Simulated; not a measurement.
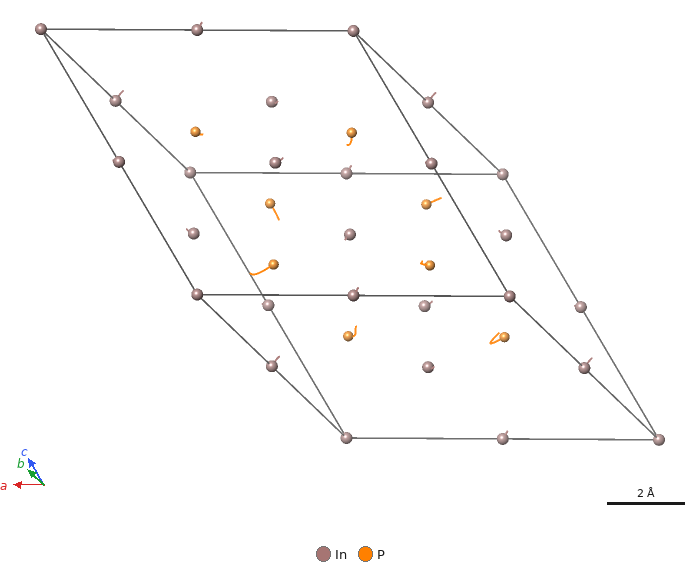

Molecular dynamics of a 16-atom cell of InP (set up in Fm-3m), 99 fs long. Lines trace each atom's path, in the colour of its element; spheres stand at the starting positions. Seen from a free direction in the reduced simulation cell.

The calculation used DFT PBEsol, scalar-relativistic, plane waves, PAW. Run with plane-wave cutoff 420 eV; k-point mesh 2 × 2 × 2; Fermi-Dirac smearing 0.0689 eV; volume 1.02 times that of the reference crystal; constant energy (NVE); velocities drawn for 800 K; time step 3 fs.

Q: What do the traces tell about the motion?

A: Root-mean-square distances from the starting positions over the second half, with the common drift of all atoms taken out: P 0.37 Å, In 0.24 Å. The run lasts only 99 fs, too short to tell vibration from diffusion. The mean temperature in the second half is 459 K (standard deviation 45 K). The first frame carries almost no forces, so kinetic energy first flows into potential energy: the temperature drops from 800 to 392 K within 51 fs, and without a thermostat its mean stays below the start. The potential energy in the second half lies on average 41.4 meV per atom above the first frame. The mean pressure there is −5.5 GPa. The total energy stays between −0.032 and 0.089 meV per atom of its start. A straight-line fit has a slope that amounts to −0.02 meV per atom over 99 fs (under 0.1 % of the mean kinetic energy), and the ripple about it is 0.2 % of the kinetic energy's fluctuation. With a drift under 2 % and a ripple under 7 %, the integration is accurate.

Limits of the set-up: the k-point mesh is coarse for a cell with partly filled bands.

The PBEsol dynamics run behind this (16 atoms in its input) took 2.9 min of wall time on 4 threads of Arm Neoverse N1, with a peak memory of 1.1 GiB. The command was `dft run input.yaml --threads 4 --pin off --max-ram 5120MiB --backend cpu --events-out ev --progress --plain --runs-dir out`. The host was shared, and the program was a development build.
